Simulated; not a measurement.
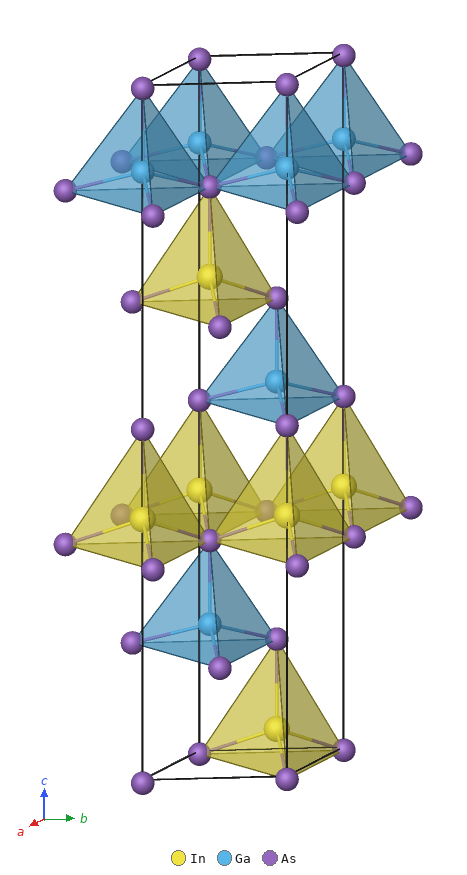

Drawn in the polyhedral manner and seen slightly off an axis. Atoms at the boundary of the conventional unit cell (the box) are drawn once for each face, edge or corner they touch. Some neighbours outside the box are added. Cell: a = 4.229 Å, b = 4.229 Å, c = 20.702 Å, α = 90.00°, β = 90.00°, γ = 120.00°.

Its composition is InGaAs2. Its lattice is rhombohedral (trigonal R), its space group R3m (No. 160). There are 12 atoms in the cell: 3 In, 3 Ga, 6 As. The polyhedra are GaAs4 tetrahedra and InAs4 tetrahedra; they share corners. Each In atom has four As in a tetrahedral arrangement at about 2.6 to 2.7 Å around it. Ga bonds to four As in a tetrahedral arrangement at about 2.5 to 2.6 Å. As takes two kinds of site: 3a with three In and one Ga in a tetrahedral arrangement (about 2.6 Å to In, 2.5 Å to Ga); 3a with three Ga and one In in a tetrahedral arrangement (about 2.6 Å to Ga, 2.7 Å to In). The bonds build a three-dimensional framework.

It goes back to a structure listed in the Materials Project. Earlier steps of the study, as a rule a relaxation of our own, may have changed the cell and positions, so they can lie some per cent off the listed ones. It was set up as input for a calculation with the program.

Run time: the r2SCAN single point behind this (4 atoms in its input) lasted 0.06 s of wall time on one thread of Intel Xeon at 2.5 GHz (Skylake/Cascade Lake). The command was `dft run input.yaml --threads 1 --pin off --max-ram 2560MiB --backend cpu --events-out ev --progress --plain --runs-dir out`. The host was shared with other jobs. The program was a development build.
